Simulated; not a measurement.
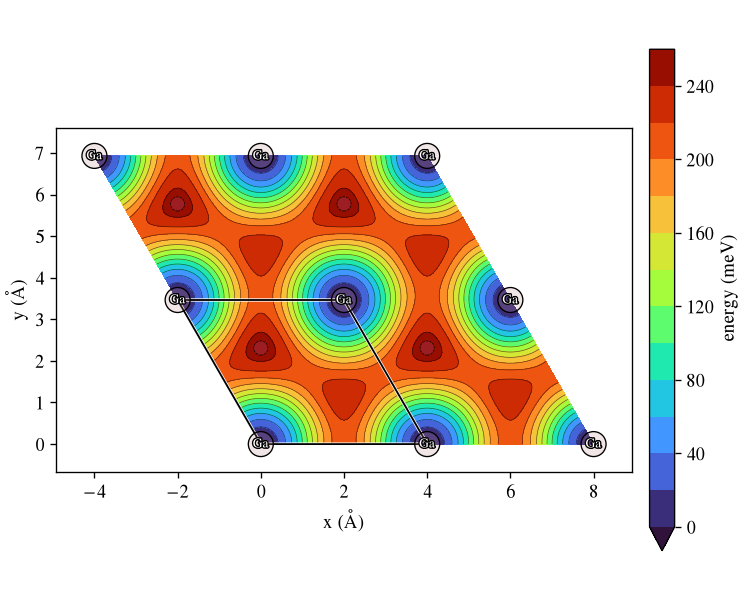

Cu on a GaAs(001) slab cut from the P6_3mc phase, its upper half relaxed before the scan (8 atoms of substrate and one adsorbate in a 1 × 1 cell). Cu is moved over the surface cell at a fixed height above a rigid substrate; the origin of the map has the adsorbate above Ga8; the height is held at 3.40 Å. Places are given modulo a cell vector. The map is drawn in real space over the plane of the surface. The grid has 6 × 6 points; 10 points were computed and 26 follow by symmetry. Energies are in meV, from the lowest grid point. With one adsorbate in each 1 × 1 cell, its nearest image is 4.0 Å away, so neighbouring adsorbates interact. At a fixed height the lowest place need not be the adsorption site. The calculation used an electronic-structure code, DFT PBE+D3(BJ), scalar-relativistic, plane waves, PAW. Settings: cutoff 420 eV, k-mesh 9×9×1, gaussian smearing 0.05 eV, spin-polarised.

In the figure: filled contours, labelled circles for the atoms of the top layer and small ones for the second layer, the outline of one cell of the 2 × 2 shown. Between grid points the surface is interpolated.

The lowest grid point is at the top site over a surface Ga atom, (0/6, 0/6) of the cell vectors. It is the only kind of minimum in the scanned range. The highest grid point, a threefold hollow over a second-layer As atom, (2/6, 4/6) of the cell vectors, lies 250 meV above the lowest. On the interpolated surface the easiest way out of the lowest well to its copy in the next cell or period passes a barrier of about 210 meV.

The scan is repeated with another setting: the height is held at 2.50 Å; all else is set up alike.

### What will the new map look like?

The lowest place stays at the top site over a surface Ga atom, (0/6, 0/6) of the cell vectors. The span from the lowest to the highest grid point grows from 250 to 526 meV. The easiest pass out of the lowest well goes from about 210 to about 420 meV on the interpolated surfaces. In the new map: at the lowest point the adsorbate has 1 Ga at 2.50 Å as nearest neighbours, at the highest 1 As at 3.26 Å.

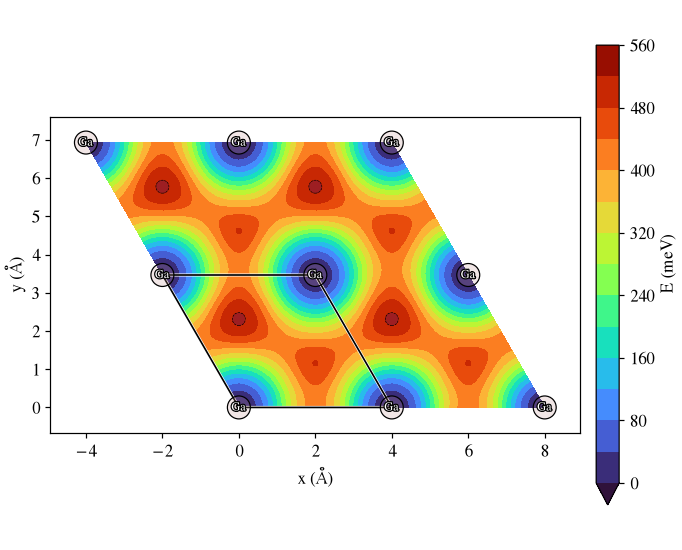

The map after the change, on a colour scale of its own. In the figure: filled contours, labelled circles for the atoms of the top layer and small ones for the second layer, the outline of one cell of the 2 × 2 shown. Between grid points the surface is interpolated.

PAW datasets: the set soft_1.

Of two timed runs behind this (inputs of 9 atoms), the shorter took 22 min of wall time and the longer 23 min, on 4 threads of Arm Neoverse V1. Launch command: `dft run input.yaml --threads 4 --pin off --max-ram 12288MiB --backend cpu --events-out ev --progress --plain --runs-dir out`. The hosts were shared, and the program was a development build.
